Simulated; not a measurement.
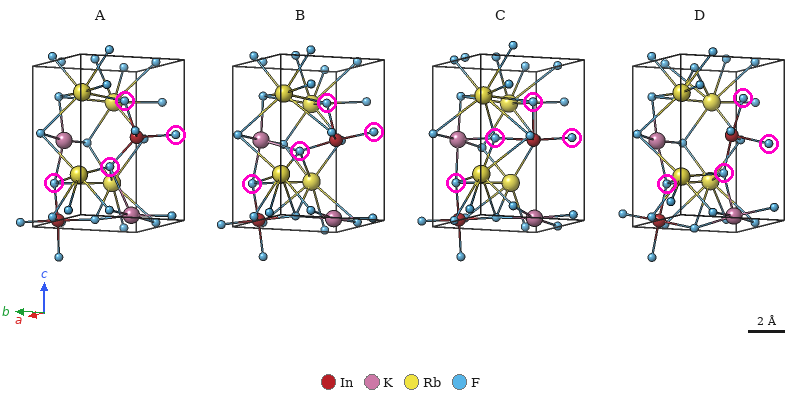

4 geometries from a converged minimum-energy path of a defect cell of composition K₂Rb₄In₂F₁₁ with an F vacancy (19 atoms in the cell), shuffled. The picture is a ball-and-stick view of the reduced simulation cell (origin moved), seen from a free direction. The atoms that move most are ringed. Lengths and directions refer to the drawn axes. Bonds to atoms that aren't drawn are left out.

Level of theory: DFT, PAW plane waves, PBE. Set-up: plane-wave cutoff 420 eV; k-point mesh 3 × 3 × 2; Fermi-Dirac smearing 0.1 eV; 3 movable images; climbing image; force threshold 0.1 eV/Å; iteration limit 40.

> One of them is the converged climbing image. Which?

A. In order along the path, whose images run from 0 to 4: D (image 0, 0.00 eV), A (image 2, +0.35 eV), B (image 3, +0.12 eV), C (image 4, +0.05 eV). An F atom travels furthest, 2.54 Å from end to end, along [1 2 2], on a path that bends up to 0.41 Å away from the straight line. At the highest image its nearest neighbour (In) is 2.24 Å away, against 2.17 Å at the start, and the surrounding atoms stand up to 0.78 Å off the mean of their end positions.

Limits of the set-up: the cell has an odd number of electrons but was run without spin polarisation; the periodic images lie only 6.4 Å apart, so the values are limited by the cell's size.

Cost: 12 min on 4 threads of Intel(R) Xeon(R) Platinum 8259CL CPU @ 2.50GHz (Skylake/Cascade Lake), with other jobs on the host, peak memory 2 GiB.
